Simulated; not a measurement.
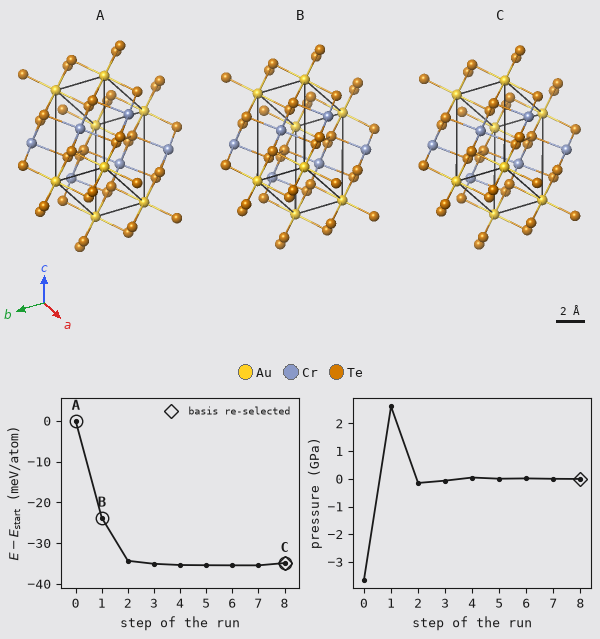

Frames of a relaxation of solid CrTe$_{4}$Au (built on the CrTe4Au-type type), marked on the history of the run. A ball-and-stick model of the cell of the calculation, seen from a free direction.

These are results of DFT PBEsol, scalar-relativistic, plane waves, PAW, not measurements.

Input file:
```yaml
crystal:
  lattice:
    - [5.6404803427, 0.0, 0.0]
    - [0.0, 4.0651242323, 0.0]
    - [-0.1457195759, 0.0, 7.6156738578]
  atoms:
    - { symbol: Au, position: [0.0, 0.0, 0.0] }
    - { symbol: Cr, position: [0.0, 0.5, 0.5], spin: 2.0 }
    - { symbol: Te, position: [0.78514469, 0.5, 0.16999537] }
    - { symbol: Te, position: [0.70268527, 0.0, 0.61605974] }
    - { symbol: Te, position: [0.21485531, 0.5, 0.83000463] }
    - { symbol: Te, position: [0.29731473, 0.0, 0.38394026] }
basis:
  ecutwfc: 420
  ecutrho_ratio: 4
kpoints:
  mp_grid: { grid: [6, 8, 4] }
hamiltonian:
  xc: pbesol
scf:
  occupations: { method: gaussian, width: 0.05 }
output:
  forces: true
  stress: true
  eigenvalues: true
  populations: true
magnetization:
  spin_polarized: true
relax:
  f_tol: 0.01
  max_steps: 60
  cell: { stress_tol: 0.04 }
```

Launched with:
```bash
dft run input.yaml --threads 4 --pin off --max-ram 7168MiB --backend cpu --events-out ev --progress --plain --runs-dir out
```

Q: Describe the path.

A: The largest moves relative to the cell, 0.12 Å, are those of Te3 and Te5. Te3 goes along [−3 0 1]. Cr and Au stay in place. The volume changes by −10.1 %, with a 5.640 → 5.381 Å (−4.6 %), b 4.065 → 4.018 Å (−1.2 %), c 7.617 → 7.261 Å (−4.7 %), β 91.1° → 90.0°. Near-neighbour distances that change, for instance: Au1–Te4 3.343 → 3.135 Å, Cr2–Te3 2.770 → 2.673 Å, Cr2–Te4 2.790 → 2.705 Å, Te4–Te6 2.863 → 2.900 Å. Among the angles between lasting bonds that change: Au1–Te3–Cr2 104.0° → 101.2°, Cr2–Te6–Te4 106.4° → 103.7°, Cr2–Te6–Cr2 93.5° → 95.9°. The space group stays P2/m (No. 10). Over 7 accepted moves (8 points after the start) the energy falls by 34.9 meV per atom. Largest force component: 0.31 eV/Å at the start, 0.0029 eV/Å at the end. The pressure goes from −3.64 to 0.00 GPa. The SCF was repeated once at an unchanged geometry on a basis and grid sized afresh for the cell, which shifted the energy by 0.6 meV per atom at most. The run took 93 s on 4 threads of AMD EPYC 9R45 96-Core Processor (Zen 5) (shared host), peak memory 1.4 GiB. From step 0 to 1: Te atoms move most (0.08 Å), volume −11.2 %, energy −23.8 meV per atom. From step 1 to 8: Te atoms move most (0.09 Å), volume +1.2 %, energy −11.1 meV per atom.
